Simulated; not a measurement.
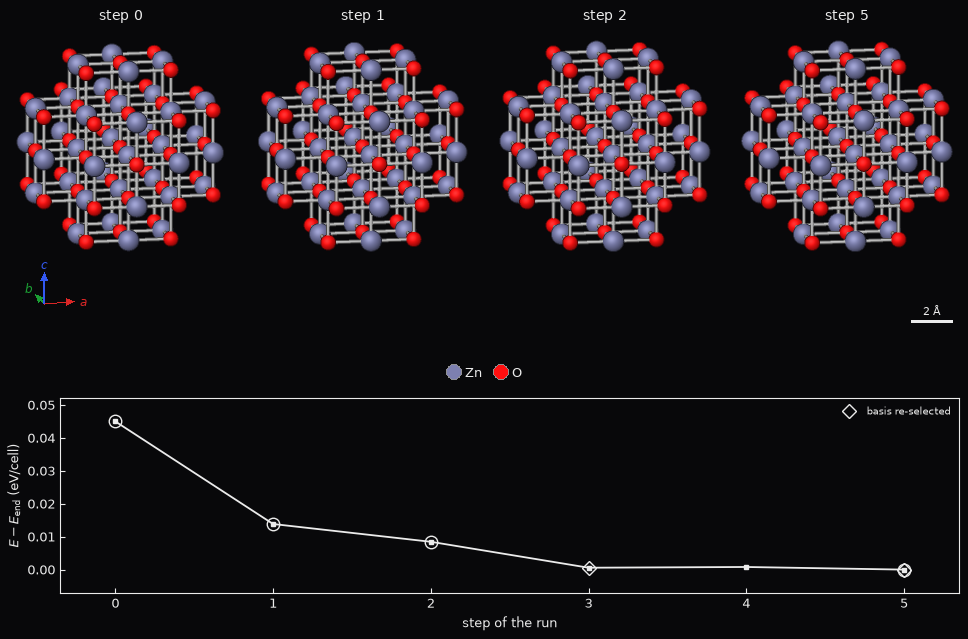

Frames of a relaxation of crystalline ZnO (a generated structure, set up in Fm-3m) (coarse preliminary run), marked on the history of the run. The picture is a ball-and-stick view of the conventional cell (4 times the calculation's cell), seen slightly off an axis. Lengths and directions refer to the drawn axes.

Case: Ni → Zn on all its sites, cell and atoms relaxed.

All numbers below come from an electronic-structure code, DFT PBE, scalar-relativistic, plane waves, PAW.

Input file:
```yaml
crystal:
  lattice:
    - [0.0, 2.1194716142, 2.1194716142]
    - [2.1194716142, 0.0, 2.1194716142]
    - [2.1194716142, 2.1194716142, 0.0]
  atoms:
    - { symbol: Zn, position: [0.0, 0.0, 0.0] }
    - { symbol: O, position: [0.5, 0.5, 0.5] }
basis:
  ecutwfc: 420
kpoints:
  mp_grid: { grid: [8, 8, 8] }
hamiltonian:
  xc: pbe
scf:
  occupations: { method: gaussian, width: 0.1 }
output:
  forces: true
  stress: true
  eigenvalues: true
relax:
  adjacent_minimum: "off"
  f_tol: 0.05
  max_steps: 60
  cell: { stress_tol: 0.5 }
```

Command:
```bash
dft run input.yaml --threads 1 --pin off --max-ram 2560MiB --backend cpu --events-out ev --progress --plain --runs-dir out
```

> Describe the path.

After 3 accepted moves (5 points after the start) the energy has fallen by 45.0 meV per cell of the calculation. All forces vanish by symmetry, so only the cell relaxes. The pressure goes from 12.17 to 0.08 GPa. At 2 points the geometry stayed and the basis and grid were re-selected for the new cell (energy shift of 7.9 meV per cell of the calculation at most each time). The atoms keep their places relative to the cell (all moves are under 0.005 Å). The drawn cell changes as follows: a = b = c 4.239 → 4.329 Å (+2.1 %); the volume changes by +6.5 %. Among the contacts that change: Zn1–O2 2.119 → 2.165 Å. The space group stays Fm-3m (No. 225). Energy changes below include the shifts from bases selected anew. From step 0 to 1: volume +3.5 %, energy −31.1 meV per cell of the calculation. From step 1 to 2: volume +2.5 %, energy −5.4 meV per cell of the calculation. From step 2 to 5: volume +0.5 %, energy −8.5 meV per cell of the calculation.

| step | E − E(0), meV/atom | pressure, GPa | volume, Å³/atom | note |
| --- | --- | --- | --- | --- |
| 0 | 0.00 | 12.17 | 9.521 |  |
| 1 | -15.57 | 5.00 | 9.850 |  |
| 2 | -18.27 | 0.42 | 10.094 |  |
| 3 | -22.21 | 0.89 | 10.094 | same geometry, new basis |
| 4 | -22.10 | 0.07 | 10.142 |  |
| 5 | -22.50 | 0.08 | 10.142 | same geometry, new basis |

Time and hardware: the PBE cell relaxation behind this (2 atoms in its input) took 8.5 s of wall time on one thread of Intel Xeon Platinum 8259CL (Skylake/Cascade Lake), with a peak memory of 0.35 GiB. The host was shared, and the program was a development build.
